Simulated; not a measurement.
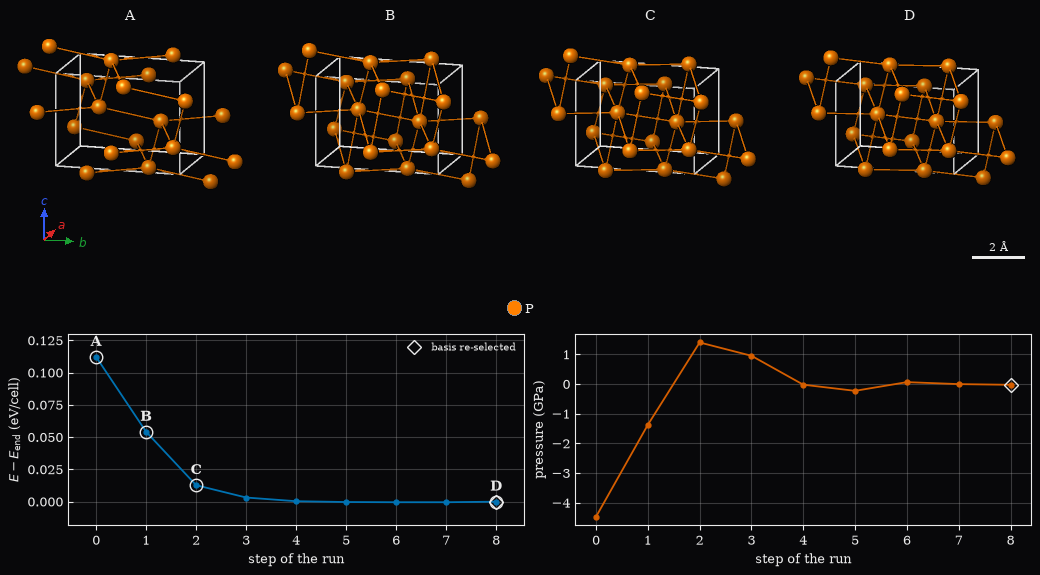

Frames of a relaxation of solid P (set up in Imma), marked on the history of the run. Style: ball-and-stick. Shown: the conventional cell (2 times the calculation's cell), from a free direction. Lengths and directions refer to the drawn axes.

Theory: DFT PBEsol+D3(BJ), scalar-relativistic, plane waves, PAW.

Input file:
```yaml
crystal:
  lattice:
    - [-1.6915100431, 2.5151650373, 1.8589441358]
    - [1.6915100431, -2.5151650373, 1.8589441358]
    - [1.6915100431, 2.5151650373, -1.8589441358]
  atoms:
    - { symbol: P, position: [0.80330911, 0.05330911, 0.75] }
    - { symbol: P, position: [0.19669089, 0.94669089, 0.25] }
basis:
  ecutwfc: 420
kpoints:
  mp_grid: { grid: [16, 16, 16] }
hamiltonian:
  xc: pbesol
  dispersion: d3bj
scf:
  occupations: { method: gaussian, width: 0.1 }
output:
  forces: true
  stress: true
  eigenvalues: true
relax:
  adjacent_minimum: "off"
  f_tol: 0.005
  max_steps: 80
  cell: { stress_tol: 0.05 }
```

Run as
```bash
dft run input.yaml --threads 1 --pin off --max-ram 2560MiB --backend cpu --events-out ev --progress --plain --runs-dir out
```

What happens along the run?

The energy falls by 0.112 eV per cell of the calculation in 7 accepted moves (8 points after the start). The largest force component goes from 0.41 to under 0.0001 eV/Å. Pressure: −4.47 GPa at the start and −0.02 GPa at the end. The SCF was repeated once at an unchanged geometry on a basis and grid sized afresh for the cell, which shifted the energy by 0.4 meV per cell of the calculation at most. The largest moves relative to the cell, 0.12 Å, are those of P1 and P2. P2 goes along +c. The drawn cell changes as follows: a 3.383 → 3.391 Å (+0.2 %), b 5.030 → 4.794 Å (−4.7 %), c 3.718 → 3.395 Å (−8.7 %); the volume changes by −12.8 %. Among the contacts that change: P1–P2 2.819 → 2.487 Å, P1–P2 (another image) 2.546 → 2.400 Å, P1–P2 (another image) 2.236 → 2.315 Å. Among the angles between lasting bonds that change: P2–P1–P2 162.1° → 174.2°, P2–P1–P2 98.3° → 94.2°, P2–P1–P2 95.8° → 92.0°. The space group stays Imma (No. 74). Energy changes below include the shifts from bases selected anew. From step 0 to 1: P atoms move most (0.04 Å), volume −5.8 %, energy −58.0 meV per cell of the calculation. From step 1 to 2: P atoms move most (0.04 Å), volume −6.5 %, energy −41.4 meV per cell of the calculation. From step 2 to 8: P atoms move most (0.04 Å), volume −1.0 %, energy −12.8 meV per cell of the calculation.

A run of the PBEsol+D3(BJ) cell relaxation behind this (2 atoms in its input) took 73 s (wall time) on one thread of AMD EPYC 7R43 (Zen 3), with a peak memory of 0.55 GiB. The host was shared, and the program was a development build.
